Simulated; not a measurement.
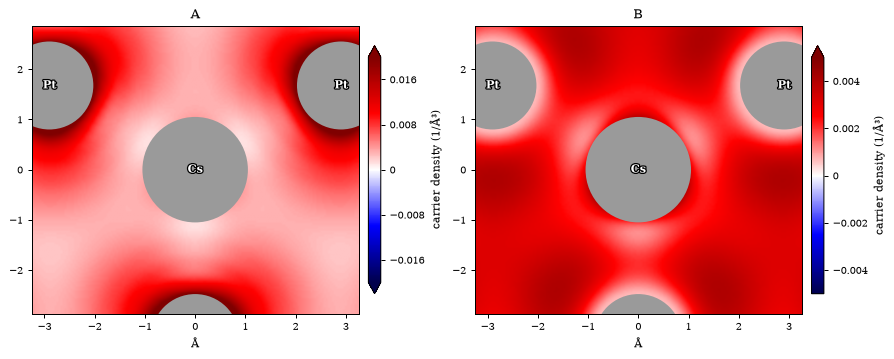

Cs2Pt, doped once with holes and once with electrons (0.1 e in the calculation's cell of 6 atoms, uniform background, atoms fixed). Each panel shows the carrier's density (positive where it sits) on the (001) plane of the conventional cell; grey discs cover the cores. Cores are masked to 1.0 Å (Cs) and 0.9 Å (Pt).

Space group P6_3/mmc. The cell comes from a database of computed structures, not from a measurement.

The calculation used an electronic-structure code, DFT PBE, scalar-relativistic, plane waves, PAW.

### Which panel shows the hole and which the electron?

A is the hole: outside the cores it is densest at the edge of the masked core of Pt; it divides as Pt about 55 % and Cs about 45 %. B is the electron: outside the cores it is densest 1.9 Å from a platinum nucleus and 2.2 Å from a caesium one; it divides as Cs about 60 % and Pt about 40 %. Shares are sums over atomic cells sized by the Bader volumes, which fill 60 % (Cs) and 40 % (Pt) of the cell, so only an excess over these marks a preference; they are shares of the net change, screening included, and the band-edge orbitals themselves can be more concentrated.

Run times: 28 s (hole) and 31 s (electron), on 2 threads of Intel(R) Xeon(R) Processor @ 2.70GHz, with other jobs on the host.
